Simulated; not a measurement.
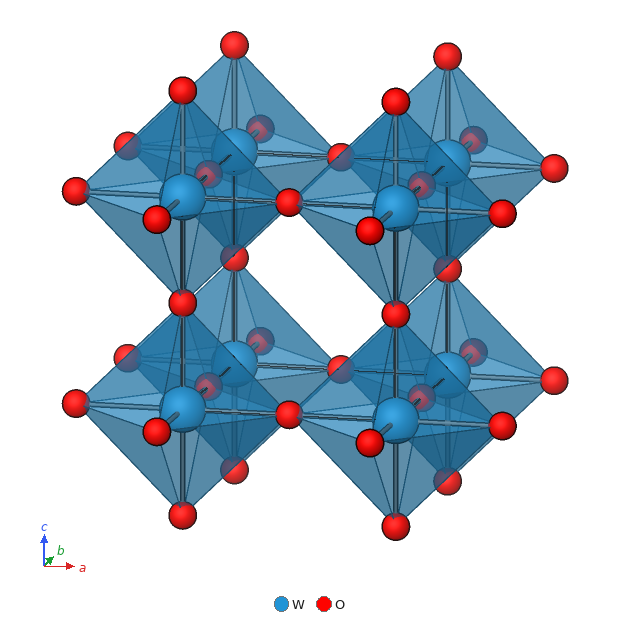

A polyhedral rendering, viewed slightly off an axis. Lines trace the edges of the unit cell. Some neighbours outside the box are added.

WO₃, a = 3.833 Å, b = 3.796 Å, c = 3.796 Å, α = 90.00°, β = 90.00°, γ = 90.00°. Strictly the space group is P4/mmm (No. 123, within 0.01 Å). It is a distorted form of a primitive cubic structure, space group Pm-3m (No. 221) within 0.25 Å: ReO₃ type. The model was built from a structure listed in the Materials Project. The cell was then strained or its atoms displaced on purpose. A calculation with the program used it as input.

This one geometry was computed with an electronic-structure code (DFT, plane waves, PAW) at three levels of theory: PBE, HSE06 and r2SCAN. It was relaxed with r2SCAN and then strained.

Which level gives the highest pressure at this volume, and what does that say about its equilibrium volume?

Answer. Highest: PBE (3.3 GPa), which points to the largest equilibrium volume. Lowest, with the smallest volume: HSE06 (-5.2 GPa). Levels within 0.5 GPa of each other can't be told apart.

How does the band gap change with the level of theory?

Answer. PBE: a gap of 0.62 eV, indirect; r2SCAN: a gap of 0.90 eV, indirect; HSE06: a gap of 1.63 eV, indirect.

Collect the results in a table.

Answer.
| level | cutoff (eV) | k-mesh of the run's cell | gap (eV) | pressure (GPa) |
| --- | --- | --- | --- | --- |
| PBE | 420 | 6×6×6 | 0.62 | 3.3 |
| HSE06 | 420 | 4×4×4 | 1.63 | -5.2 |
| r2SCAN | 500 | 6×6×6 | 0.90 | -2.4 |

Gaps are taken on the k-mesh, the band path or extra points of each run.

Wall-clock times with 4 atoms in the input: PBE single point, 1.6 s; r2SCAN single point, 4.1 s; HSE06 single point, 26 s. They ran on 4 threads of Arm Neoverse N1. Launch command: `dft run input.yaml --threads 4 --pin off --max-ram 3686MiB --backend cpu --events-out ev --progress --plain --runs-dir out`. The times give a sense of scale, and aren't a controlled comparison. The hosts were shared with other jobs. The program was a development build.
